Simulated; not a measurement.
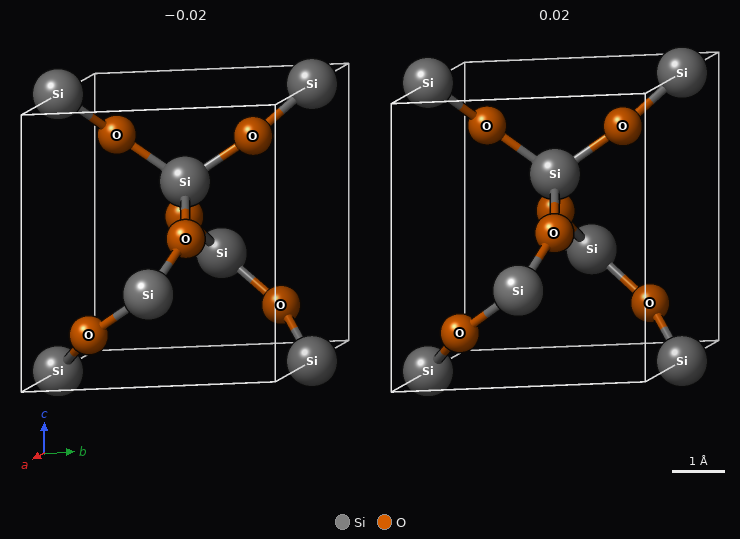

A crystal of SiO2 (set up in P6_422), under strain along c alone (the other axes held, atoms relaxed), with energies (extrapolated to zero smearing) counted from the relaxed crystal, which is the row at zero. The picture shows the first and the last member. Style: ball-and-stick. Shown: the cell of the calculation, slightly off an axis.

Computed with an electronic-structure code: DFT LDA, scalar-relativistic, plane waves, PAW. Settings: plane-wave cutoff 420 eV; k-point mesh 6 × 6 × 4; occupations gaussian; smearing width 0.02 eV; no spin polarisation; atoms relaxed in a fixed cell; force threshold 0.008 eV/Å.

```tsv
strain	energy (meV/atom)	a (Å)	c (Å)	band gap (eV)
−0.02	3.46	5.039	5.414	5.57
−0.01	?	?	?	?
0.0	0.00	5.039	5.525	5.49
0.01	0.89	5.039	5.580	5.44
0.02	3.40	5.039	5.635	5.38
```

**One row is withheld. What does the calculation give there?**

A parabola through three neighbouring rows (−0.02, 0.0, 0.01) gives, with Lagrange weights, (0.3333)(3.46) + (1.0000)(0.00) + (−0.3333)(0.89) = 0.86 meV/atom. The calculation gives 0.87 meV/atom (a = 5.039 Å, c = 5.470 Å). The estimate is 0.01 meV/atom too low. For the gap a parabola through the rows −0.02, 0.0, 0.01 gives 5.53 eV, and the calculation 5.53 eV (semilocal gaps, lower than measured ones as a rule). From the first member to the last: O–Si 1.596 → 1.611 Å.

The whole series:

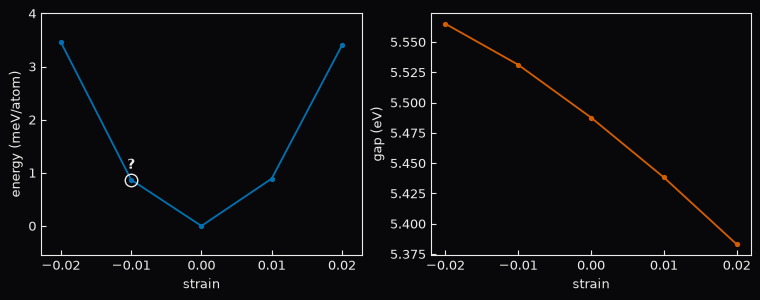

Each member starts from this one structure; whether another phase lies lower wasn't checked.

Wall times with 9 atoms in the input, where recorded: LDA single point, 2.7 s; LDA relaxation (4 runs), 8.6 to 11 s each. They ran on 2 threads of virtual AMD Turin (Zen 5). Launch command: `dft run input.yaml --threads 2 --pin off --max-ram 5120MiB --backend cpu --events-out ev --progress --plain --runs-dir out`. This isn't a like-for-like benchmark. The hosts were shared, so the times are rough. The program was a development build.
